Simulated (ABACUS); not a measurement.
# Single-point calculation, with input and output: C (part 2 of 2)

The same run, continued: C (R-3m, 4 atoms in the cell); Kohn-Sham DFT of a periodic cell, PBEsol, PseudoDojo NC SR 0.4.1 PBEsol standard, no spin polarisation (ABACUS 3.10.1); cutoff 1115.67 eV, 12×12×12 k-mesh, fermi-dirac of 0.05 eV. The structure derives from a Materials Project entry.

Geometry of the input (Å; fractional positions):
```
1.2332  0.7120  8.2826
-1.2332  0.7120  8.2826
0.0000  -1.4240  8.2826
C  0.0872  0.0872  0.0872
C  0.7539  0.7539  0.7539
C  0.2461  0.2461  0.2461
C  0.9128  0.9128  0.9128
```

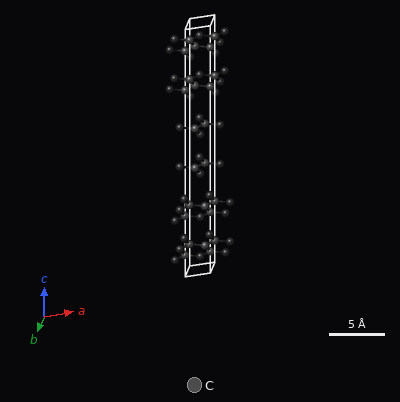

Figure 1. The structure (ball-and-stick view of the cell 3 times as large as that of the calculation, set on its symmetry axes, seen at an oblique angle; neighbours outside the cell are drawn fainter). An atom can appear more than once, as a periodic image.

Output, continued:
```
----------------------------------------------------------
     Energy           Rydberg                 eV
----------------------------------------------------------
 E_KohnSham     -47.9967487815       -653.0292689025
 E_Harris       -44.5344543224       -605.9223361048
 E_Fermi        0.2227181353         3.0302356884
----------------------------------------------------------

 PW ALGORITHM --------------- ION=   1  ELEC=   2--------------------------------

 Density error is 0.0127664708618
                          Error Threshold = 0.00243760803867
----------------------------------------------------------
     Energy           Rydberg                 eV
----------------------------------------------------------
 E_KohnSham     -48.0351364966       -653.5515605620
 E_Harris       -47.3171552214       -643.7829241610
 E_Fermi        0.3297919092         4.4870491191
----------------------------------------------------------

 PW ALGORITHM --------------- ION=   1  ELEC=   3--------------------------------

 Density error is 0.00060966177798
                          Error Threshold = 7.97904428863e-05
----------------------------------------------------------
     Energy           Rydberg                 eV
----------------------------------------------------------
 E_KohnSham     -48.0380763345       -653.5915591076
 E_Harris       -47.9668656326       -652.6226878035
 E_Fermi        0.3509066372         4.7743297322
----------------------------------------------------------

 PW ALGORITHM --------------- ION=   1  ELEC=   4--------------------------------

 Density error is 0.000163908773657
                          Error Threshold = 3.81038611237e-06
----------------------------------------------------------
     Energy           Rydberg                 eV
----------------------------------------------------------
 E_KohnSham     -48.0381841118       -653.5930254940
 E_Harris       -47.9824902466       -652.8352715834
 E_Fermi        0.3524489268         4.7953136590
----------------------------------------------------------

 PW ALGORITHM --------------- ION=   1  ELEC=   5--------------------------------

 Density error is 1.27082090322e-05
                          Error Threshold = 1.02442983535e-06
----------------------------------------------------------
     Energy           Rydberg                 eV
----------------------------------------------------------
 E_KohnSham     -48.0382176690       -653.5934820623
 E_Harris       -48.0144186096       -653.2696792478
 E_Fermi        0.3536626206         4.8118268101
----------------------------------------------------------

 PW ALGORITHM --------------- ION=   1  ELEC=   6--------------------------------

 Density error is 1.80688592032e-06
                          Error Threshold = 7.94263064516e-08
----------------------------------------------------------
     Energy           Rydberg                 eV
----------------------------------------------------------
 E_KohnSham     -48.0382221922       -653.5935436045
 E_Harris       -48.0380887373       -653.5917278573
 E_Fermi        0.3546690554         4.8255200577
----------------------------------------------------------

 PW ALGORITHM --------------- ION=   1  ELEC=   7--------------------------------

 Density error is 1.60751036014e-07
                          Error Threshold = 1.1293037002e-08
----------------------------------------------------------
     Energy           Rydberg                 eV
----------------------------------------------------------
 E_KohnSham     -48.0382226975       -653.5935504788
 E_Harris       -48.0376410505       -653.5856367651
 E_Fermi        0.3547395838         4.8264796452
----------------------------------------------------------

 PW ALGORITHM --------------- ION=   1  ELEC=   8--------------------------------

 Density error is 4.71932877465e-09
                          Error Threshold = 1.00469397508e-09
----------------------------------------------------------
     Energy           Rydberg                 eV
----------------------------------------------------------
 E_KohnSham     -48.0382227360       -653.5935510025
 E_KS(sigma->0) -48.0381632694       -653.5927419180
 E_Harris       -48.0380470001       -653.5911599931
 E_band         -5.0639751201        -68.8989161636
 E_one_elec     -29.8896949263       -406.6701624790
 E_Hartree      21.7668354976        296.1529901962
 E_xc           -16.9980301392       -231.2700646685
 E_Ewald        -22.9172142350       -311.8046958823
 E_entropy(-TS) -0.0001189332        -0.0016181689
 E_descf        0.0000000000         0.0000000000
 E_exx          0.0000000000         0.0000000000
 E_Fermi        0.3547562161         4.8267059405
----------------------------------------------------------

 charge density convergence is achieved
 final etot is -653.593551 eV
 EFERMI = 4.8267059405 eV

 STATE ENERGY(eV) AND OCCUPATIONS    NSPIN == 1
 1/48 kpoint (Cartesian) = 0.0000 0.0000 0.0000 (3717 pws)
       1       -14.6970     0.00115741
       2       -14.6430     0.00115741
       3       -3.13237     0.00115741
       4       -2.51485     0.00115741
       5        1.82901     0.00115741
       6        1.82901     0.00115741
       7        1.83153     0.00115741
       8        1.83153     0.00115741
       9        7.95104    8.43091e-31
      10        11.5875    2.18732e-62
      11        13.1911    2.57616e-76
      12        13.1911    2.57616e-76

 2/48 kpoint (Cartesian) = 0.033788 0.019507 0.0033537 (3702 pws)
       1       -14.5326     0.00694444
       2       -14.4795     0.00694444
       3       -2.93237     0.00694444
       4       -2.32184     0.00694444
       5        1.17526     0.00694444
       6        1.17901     0.00694444
       7        1.48596     0.00694444
       8        1.48871     0.00694444
       9        8.16847    6.53839e-32
      10        11.7675    3.58787e-63
      11        13.2507    4.69249e-76
      12        13.2544    4.36475e-76

 3/48 kpoint (Cartesian) = 0.067576 0.039015 0.0067075 (3701 pws)
       1       -14.0411     0.00694444
       2       -13.9904     0.00694444
       3       -2.33742     0.00694444
       4       -1.74820     0.00694444
       5      -0.470433     0.00694444
       6      -0.463381     0.00694444
       7       0.683800     0.00694444
       8       0.686898     0.00694444
       9        8.82103    1.40400e-37
      10        12.2902    1.03450e-67
      11        13.1811    1.88772e-75
      12        13.1955    1.41577e-75

 4/48 kpoint (Cartesian) = 0.10136 0.058522 0.010061 (3689 pws)
       1       -13.2282     0.00694444
       2       -13.1814     0.00694444
       3       -2.57887     0.00694444
       4       -2.56721     0.00694444
       5       -1.36590     0.00694444
       6      -0.813621     0.00694444
       7      -0.205492     0.00694444
       8      -0.202192     0.00694444
       9        9.90426    5.47746e-47
      10        11.9236    1.57991e-64
      11        12.1656    1.24940e-66
      12        12.8901    6.35983e-73

 5/48 kpoint (Cartesian) = 0.13515 0.078029 0.013415 (3688 pws)
       1       -12.1055     0.00694444
       2       -12.0636     0.00694444
       3       -4.79251     0.00694444
       4       -4.77551     0.00694444
       5      -0.946133     0.00694444
       6      -0.942759     0.00694444
       7     -0.0659538     0.00694444
       8       0.430109     0.00694444
       9        9.59524    2.64622e-44
      10        9.88774    7.62122e-47
      11        11.4076    4.79711e-60
      12        12.5719    3.69451e-70

 6/48 kpoint (Cartesian) = 0.16894 0.097537 0.016769 (3690 pws)
       1       -10.7020     0.00694444
       2       -10.6658     0.00694444
       3       -6.90433     0.00694444
       4       -6.88160     0.00694444
       5       -1.42345     0.00694444
       6       -1.42009     0.00694444
       7        1.40498     0.00694444
       8        1.81559     0.00694444
       9        7.39876    3.17004e-25
      10        7.79381    1.17415e-28
      11        12.2950    9.39725e-68
      12        12.3384    3.94649e-68

[... levels at 42 further k points ...]

------------------------------------------------------------------------------------------
 TOTAL-FORCE (eV/Angstrom)
------------------------------------------------------------------------------------------
                        C1         0.0000000000         0.0000000000         0.0015152630
                        C2         0.0000000000         0.0000000000        -0.0059371328
                        C3         0.0000000000         0.0000000000         0.0059371328
                        C4         0.0000000000         0.0000000000        -0.0015152630
------------------------------------------------------------------------------------------

----------------------------------------------------------------
 TOTAL-STRESS (KBAR)
----------------------------------------------------------------
       -18.8968575980         0.0000000000        -0.0000000000
         0.0000000000       -18.8968575973         0.0000000001
         0.0000000000         0.0000000001        -2.7688655410
----------------------------------------------------------------
 TOTAL-PRESSURE: -13.520860 KBAR

 --------------------------------------------
 !FINAL_ETOT_IS -653.5935510024514770 eV
 --------------------------------------------
```

Standard output:
```
ABACUS v3.10.1

               Atomic-orbital Based Ab-initio Computation at UStc

 UNIFORM GRID DIM        : 96 * 96 * 96
 UNIFORM GRID DIM(BIG)   : 96 * 96 * 96
 ---------------------------------------------------------
 Self-consistent calculations for electrons
 ---------------------------------------------------------
 SPIN    KPOINTS         PROCESSORS  THREADS
 1       189             4           4
 ---------------------------------------------------------
 Use plane wave basis
 ---------------------------------------------------------
 ELEMENT NATOM       XC
 C       4
 ---------------------------------------------------------
 Initial plane wave basis and FFT box
 ---------------------------------------------------------
 -------------------------------------------
 SELF-CONSISTENT :
 -------------------------------------------
 START CHARGE      : atomic
 ITER       ETOT/eV          EDIFF/eV         DRHO
 DA1     -6.53029269e+02   0.00000000e+00   3.9002e-01
 DA2     -6.53551561e+02  -5.22291659e-01   1.2766e-02
 DA3     -6.53591559e+02  -3.99985456e-02   6.0966e-04
 DA4     -6.53593025e+02  -1.46638647e-03   1.6391e-04
 DA5     -6.53593482e+02  -4.56568275e-04   1.2708e-05
 DA6     -6.53593544e+02  -6.15421523e-05   1.8069e-06
 DA7     -6.53593550e+02  -6.87427969e-06   1.6075e-07
 DA8     -6.53593551e+02  -5.23700918e-07   4.7193e-09
----------------------------------------------------------------
 TOTAL-STRESS (KBAR)
----------------------------------------------------------------
       -18.8968575980         0.0000000000        -0.0000000000
         0.0000000000       -18.8968575973         0.0000000001
         0.0000000000         0.0000000001        -2.7688655410
----------------------------------------------------------------
 TOTAL-PRESSURE: -13.520860 KBAR
```
